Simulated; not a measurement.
## Single-point calculation of Al3Ru2 (part 2 of 2)

The same run, continued: Al3Ru2 (slab, 20 atoms in the cell); DFT PBE, scalar-relativistic, plane waves, PAW, no spin polarisation; cutoff 420 eV, 11×5×1 k-mesh, Gaussian smearing of 0.1 eV. The structure derives from a Materials Project entry. It belongs to a series of runs on one base structure; here: (1 0 1) slab cut from the bulk.

Output, continued:
```
  k-point 1: bands = ["-67.6076", "-67.5962", "-67.4315", "-67.4009", "-67.3567", "-67.3243", "-67.1018", "-67.0078", "-37.6830", "-37.6697", "-37.6513", "-37.6292", "-37.6201", "-37.5703", "-37.5357", "-37.5069", "-37.4596", "-37.4506", "-37.4284", "-37.4194", "-37.3919", "-37.3720", "-37.3704", "-37.3521", "-37.3211", "-37.2841", "-37.1708", "-37.1217", "-37.0758", "-37.0579", "-37.0242", "-36.9645", "-5.4051", "-4.7341", "-3.7199", "-3.4744", "-2.9431", "-2.3517", "-2.0254", "-1.6537", "-1.4627", "-1.0784", "-1.0021", "-0.2823", "0.0481", "0.4694", "0.7520", "0.8360", "1.0341", "1.1055", "1.2814", "1.4078", "1.5788", "1.7073", "1.8835", "2.1073", "2.2722", "2.4837", "2.6034", "2.6491", "2.6805", "2.7974", "2.8811", "2.8869", "2.9564", "3.0164", "3.1166", "3.1797", "3.2015", "3.2798", "3.3067", "3.3674", "3.6457", "3.6617", "3.7414", "3.7621", "3.8388", "3.9553", "3.9709", "4.0719", "4.1253", "4.4239", "4.5302", "4.5764", "4.6621", "4.7744", "5.0532", "5.0994", "5.6000", "6.1694", "6.3929", "6.9219", "7.2006", "7.4029", "8.0749", "8.1552", "8.5369", "8.6081", "8.8952", "9.0251", "9.0691", "9.4236"]
  k-point 2: bands = ["-67.6076", "-67.5962", "-67.4315", "-67.4009", "-67.3567", "-67.3243", "-67.1018", "-67.0078", "-37.6829", "-37.6696", "-37.6510", "-37.6292", "-37.6201", "-37.5706", "-37.5358", "-37.5069", "-37.4592", "-37.4506", "-37.4284", "-37.4194", "-37.3919", "-37.3716", "-37.3708", "-37.3521", "-37.3211", "-37.2845", "-37.1708", "-37.1216", "-37.0757", "-37.0579", "-37.0242", "-36.9646", "-5.1450", "-4.5419", "-4.1177", "-3.7199", "-3.2465", "-2.7190", "-2.0273", "-1.6289", "-1.0261", "-0.7576", "-0.4290", "-0.0486", "0.2222", "0.3581", "0.6164", "0.7332", "0.8577", "1.0370", "1.2266", "1.4829", "1.6313", "1.7035", "1.8429", "2.0435", "2.1929", "2.3224", "2.5297", "2.6658", "2.6807", "2.7687", "2.8700", "2.8968", "2.9099", "3.0944", "3.1023", "3.1276", "3.1537", "3.3041", "3.3434", "3.4016", "3.5330", "3.7386", "3.7823", "3.8069", "3.8972", "4.0097", "4.0718", "4.0847", "4.1340", "4.4232", "4.5280", "4.6882", "4.7244", "4.8027", "4.8677", "5.2320", "5.6208", "6.0548", "6.1866", "6.6163", "6.9301", "7.0879", "7.9946", "8.1650", "8.4584", "8.6138", "8.8464", "9.0265", "9.0751", "9.1785"]
  k-point 27: bands = ["-67.5983", "-67.5869", "-67.4223", "-67.3917", "-67.3474", "-67.3151", "-67.0930", "-66.9989", "-37.7671", "-37.7565", "-37.6680", "-37.6551", "-37.6363", "-37.5654", "-37.5574", "-37.5284", "-37.5210", "-37.4923", "-37.4889", "-37.4575", "-37.4448", "-37.4370", "-37.4060", "-37.3576", "-37.3571", "-37.2712", "-37.1856", "-37.1585", "-37.1522", "-37.1090", "-37.0636", "-36.9525", "-2.4249", "-1.9395", "-1.4724", "-1.4446", "-1.2772", "-1.1775", "-0.9972", "-0.9605", "-0.6096", "-0.4835", "-0.4054", "0.1323", "0.2268", "0.3832", "0.6070", "0.7734", "0.8483", "0.8996", "1.1267", "1.2131", "1.3849", "1.4931", "1.7814", "1.8778", "1.9945", "2.1443", "2.2773", "2.3289", "2.4007", "2.5472", "2.6590", "2.6879", "2.7756", "2.8603", "2.9832", "3.0905", "3.1638", "3.2077", "3.3276", "3.6075", "3.6609", "3.7072", "4.1152", "4.1596", "4.2115", "4.3808", "4.5039", "4.6240", "4.6476", "4.9115", "4.9614", "5.0813", "5.3904", "5.4893", "5.6468", "5.8011", "5.9377", "6.0149", "6.1553", "6.1992", "6.2286", "6.4714", "6.9133", "7.2371", "7.6370", "8.0986", "8.3831", "8.4802", "8.5664", "8.6528"]
```

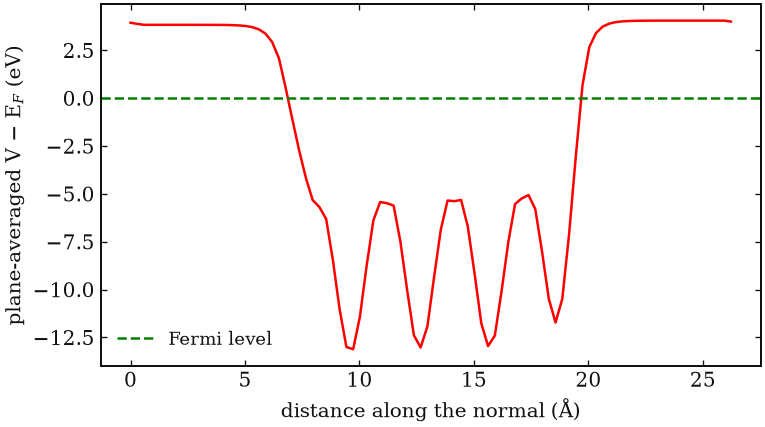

Figure 1. Plane average of the electrostatic potential energy of an electron across the cell, from the Fermi level. The vacuum level lies 4.06 eV above the Fermi level on the upper side and 3.84 eV on the lower.

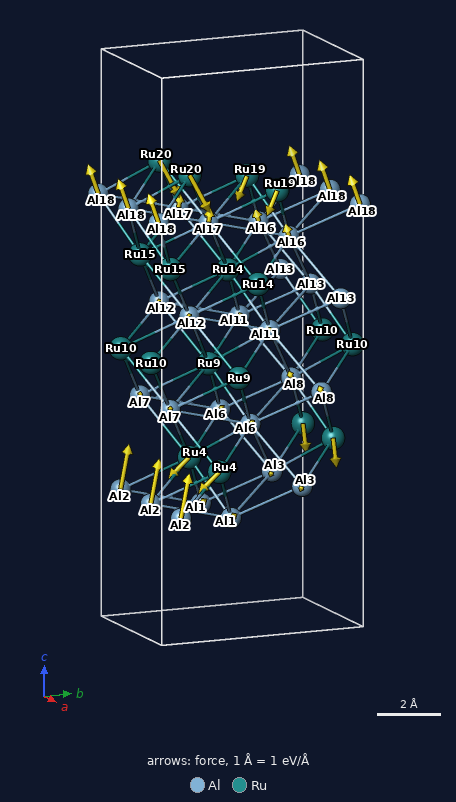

Figure 2. Forces on the atoms as yellow arrows (ball-and-stick view of the 2 × 1 repeat of the cell, with the vacuum cut short, seen slightly off an axis; atoms are numbered from 1 in the order of the input); the smallest are left out. The largest act on Al2 (1.53 eV/Å); Ru20 (1.46 eV/Å); Al18 (1.09 eV/Å); Ru5 (1.02 eV/Å), among others. The geometry is not a stationary point of this energy.

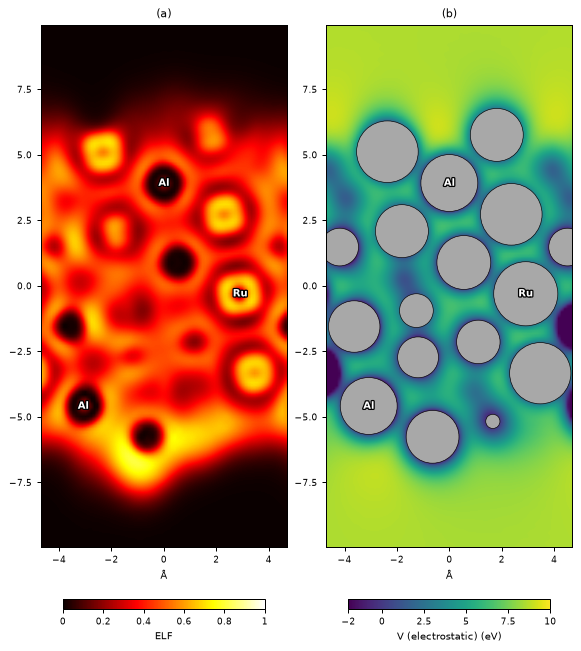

Figure 3. (a) ELF; (b) electrostatic potential energy of an electron on the (110) plane of the calculation cell, a cut from vacuum to vacuum. Grey discs, where drawn, cover atomic cores. The section cuts through Al and Ru sites. The strong features right at Ru lie inside the PAW spheres (semicore, d or f shells) and say nothing about bonding. The plotted fields are those of the smooth pseudo-waves, so they aren't physical inside the PAW spheres.

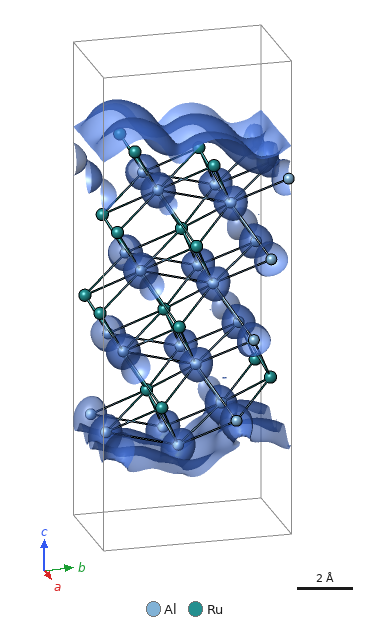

Figure 4. Isosurface of the valence charge density (pseudo) at 0.15 e/Å³ (blue), seen slightly off an axis. Sticks mark near contacts. At this value the density is joined into sheets; it holds about 95 % of the electrons treated as valence (semicore included). On the grid the lowest density along these lines, outside the cores, is 0.3 e/Å³ (Al–Ru, 2.53 Å), 0.21 e/Å³ (Al–Al, 2.72 Å), 0.24 e/Å³ (Al–Ru, 2.67 Å) and 0.22 e/Å³ (Al–Al, 2.78 Å).

The run was set up as follows.

Input:
```yaml
crystal:
  lattice:
    - [3.1015629169, 0.0, 0.0]
    - [-1.5507814584, 7.3453579676, 0.0]
    - [0.0, 0.0, 26.5199086735]
  atoms:
    - { symbol: Al, position: [0.2298244163, 0.4596488326, 0.2828064038] }
    - { symbol: Al, position: [0.0445733493, 0.0891466986, 0.3049715507] }
    - { symbol: Al, position: [0.8593222823, 0.7186445646, 0.3271366975] }
    - { symbol: Ru, position: [0.6681213241, 0.3362426481, 0.3500137443] }
    - { symbol: Ru, position: [0.4655987238, 0.9311974476, 0.3742454168] }
    - { symbol: Al, position: [0.2743977656, 0.5487955312, 0.3971224636] }
    - { symbol: Al, position: [0.0891466986, 0.1782933972, 0.4192876105] }
    - { symbol: Al, position: [0.9038956316, 0.8077912632, 0.4414527574] }
    - { symbol: Ru, position: [0.7126946734, 0.4253893467, 0.4643298041] }
    - { symbol: Ru, position: [0.5101720731, 0.0203441462, 0.4885614766] }
    - { symbol: Al, position: [0.3189711149, 0.6379422297, 0.5114385234] }
    - { symbol: Al, position: [0.1337200479, 0.2674400957, 0.5336036703] }
    - { symbol: Al, position: [0.9484689809, 0.8969379617, 0.5557688172] }
    - { symbol: Ru, position: [0.7572680227, 0.5145360453, 0.5786458639] }
    - { symbol: Ru, position: [0.5547454224, 0.1094908448, 0.6028775364] }
    - { symbol: Al, position: [0.3635444642, 0.7270889283, 0.6257545832] }
    - { symbol: Al, position: [0.1782933972, 0.3565867943, 0.6479197301] }
    - { symbol: Al, position: [0.9930423302, 0.9860846603, 0.670084877] }
    - { symbol: Ru, position: [0.8018413719, 0.6036827439, 0.6929619238] }
    - { symbol: Ru, position: [0.5993187717, 0.1986375433, 0.7171935962] }
basis:
  ecutwfc: 420
kpoints:
  mp_grid: { grid: [11, 5, 1] }
hamiltonian:
  xc: pbe
scf:
  occupations: { method: gaussian, width: 0.1 }
output:
  forces: true
  stress: true
  eigenvalues: true
  write_density: true
  write_potential: true
  elf: true
  volumetric_format: npy
efield:
  axis: 3
  dipole_correction: true
  ramp_width: 0.04
```

Launch command:
```bash
dft run input.yaml --threads 2 --pin off --max-ram 5120MiB --backend cpu --events-out ev --progress --plain --runs-dir out
```

Key numbers:

| quantity | value |
| --- | --- |
| outcome | converged |
| electrons treated | 164 |
| free energy | −53484.4341 eV |
| work function, top face | 4.06 eV |
| work function, bottom face | 3.84 eV |
| Fermi energy | 4.578 eV |
| gap on the k-point mesh | none (metallic) |
| work function (upper face) | 4.06 eV |
| largest force (length of the vector) | 1.530 eV/Å |
| hardware | 2 threads of Intel Xeon (Granite Rapids), 32 GiB of memory available, shared host |
| wall time | 74 s (CPU time 2.4 min) |
| peak memory | 1.8 GiB |

Notes:

Warnings of the run: the k-point mesh lowers the symmetry that the run can use; the exchange-correlation potential is rough where the density is thin.
